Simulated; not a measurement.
System: CaP2Ru2.

Space group I4/mmm; the calculation finds a residual pressure of about −3 GPa at this fixed cell. The cell comes from a database of computed structures, not from a measurement.

```
Ca P Ru
1.0
     4.04660    0.00000    0.00000
     0.00000    4.04660    0.00000
     0.00000    0.00000    9.92734
Ca P Ru
2 4 4
Direct
  0.00000 0.00000 0.00000
  0.50000 0.50000 0.50000
  0.50000 0.50000 0.13571
  0.00000 0.00000 0.63571
  0.00000 0.00000 0.36429
  0.50000 0.50000 0.86429
  0.00000 0.50000 0.25000
  0.50000 0.00000 0.75000
  0.50000 0.00000 0.25000
  0.00000 0.50000 0.75000
```

Theory: DFT PBEsol, scalar-relativistic, plane waves, PAW.

### What makes up the frontier states of this crystal?

The calculation finds no gap at the Fermi level. The states at the Fermi level: Ru 4d (60 %) and P 3p (30 %) by Löwdin projection on a minimal orbital set; in space Ru about 60 %, P about 30 % and Ca about 10 %.

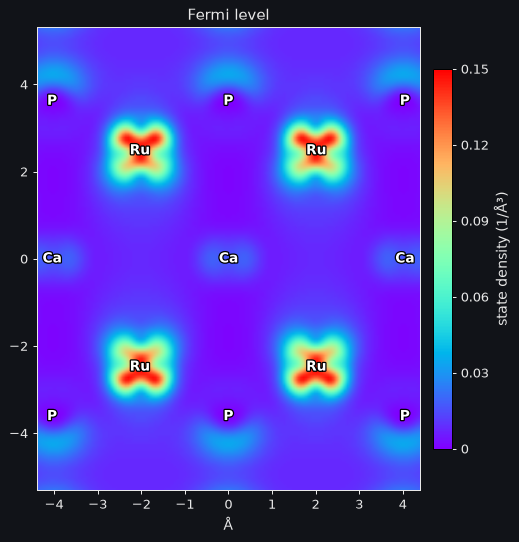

Computed densities of these states (window −0.25 to +0.25 eV about the Fermi level) on the (100) plane of the conventional cell.

The plotted fields are those of the smooth pseudo-waves, so they aren't physical inside the PAW spheres.

Cost of the run: 17 s on 2 threads of Arm Neoverse N1, with other jobs on the host, peak memory 0.47 GiB.
